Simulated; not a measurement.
## Electronic structure of HfTe$_{2}$ in real space

```
CELL_PARAMETERS angstrom
3.99240 0.00000 0.00000
-1.99620 3.45752 0.00000
0.00000 0.00000 7.03236
ATOMIC_POSITIONS crystal
Hf 0.00000 0.00000 0.00000
Te 0.66667 0.33333 0.75270
Te 0.33333 0.66667 0.24730
```

Space group P-3m1; a structure from a database of computed crystals, not necessarily the ambient phase.

Theory: Kohn-Sham DFT of a periodic cell, PBE, built-in PAW.

In a PAW calculation such maps are meaningful between the atoms, not at the nuclei.

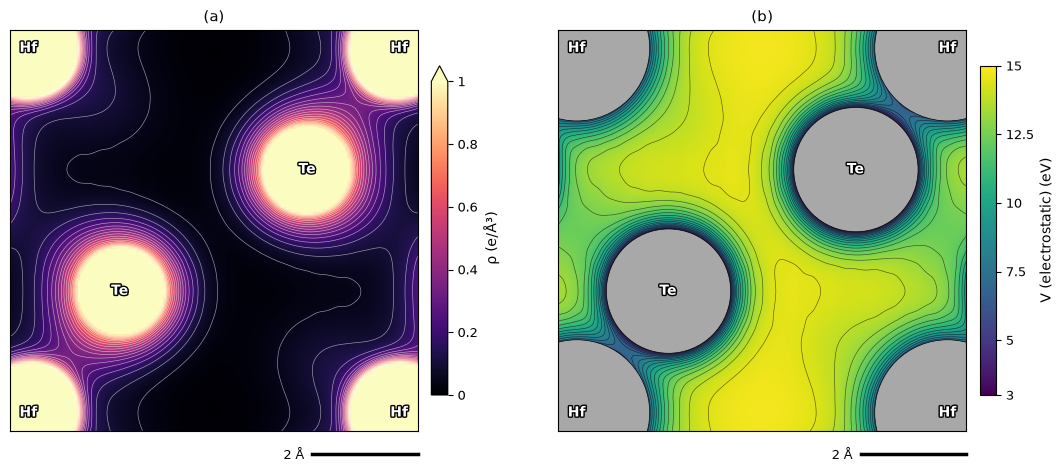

Figure 1. (a) valence pseudo-density; (b) electrostatic potential energy of an electron on the (110) plane of the conventional cell. Grey discs cover the atomic cores in the potential map.

Describe what can be read from this map.

- The plane passes through Hf and Te nuclei.
- Hf–Te (2.89 Å): ρ is about 0.36 e/Å³ halfway.
- Between the atoms the lowest density in this plane is 0.008 e/Å³.
- Outside the cores the potential energy rises away from the atoms and is highest about 2.9 Å from the nearest atoms; its zero is arbitrary.

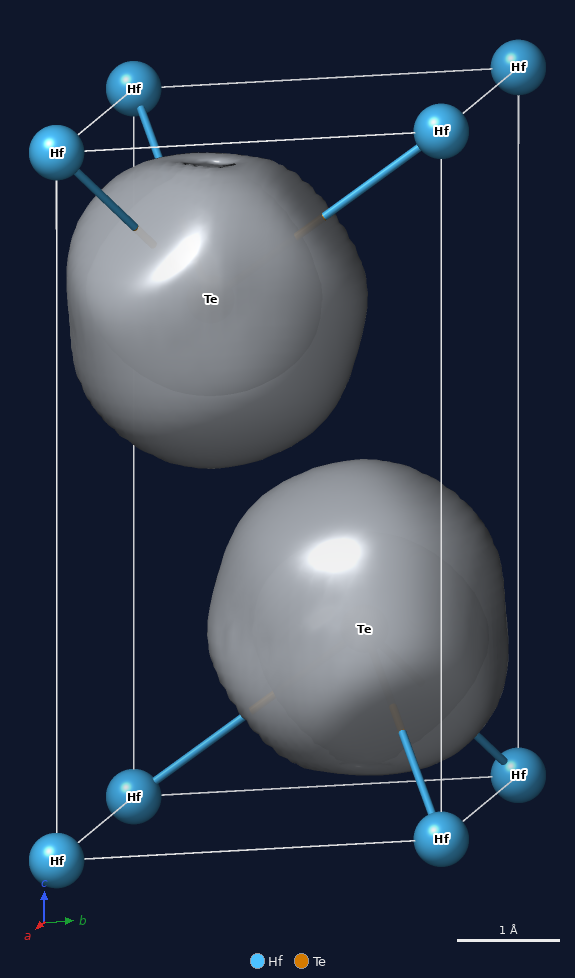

Figure 2. Isosurface of the electron localisation function at 0.6 (grey), seen slightly off an axis. Core shells and regions of very low density are left out. Sticks mark near contacts.

Identify the bonds, lone pairs and shells in this picture.

At this value the surface marks out two regions wrapped around Te (the valence shell of each), counted in one cell of 3 atoms. Regions shared between cells count once. Profiles from the grid: Hf–Te (2.89 Å): the ELF peaks at about 0.70 in the valence shell of Te, 1.3 Å from its nucleus, and is about 0.60 at the midpoint.

Time and hardware: the PBE single point behind this (3 atoms in its input) needed 8.2 s of wall time on 2 threads of Intel Xeon at 2.5 GHz (Skylake/Cascade Lake), with a peak memory of 0.46 GiB. Launch command: `dft run input.yaml --threads 2 --pin off --max-ram 5632MiB --backend cpu --events-out ev --progress --plain --runs-dir out`. The host was shared, so the time is rough. The program was a development build.
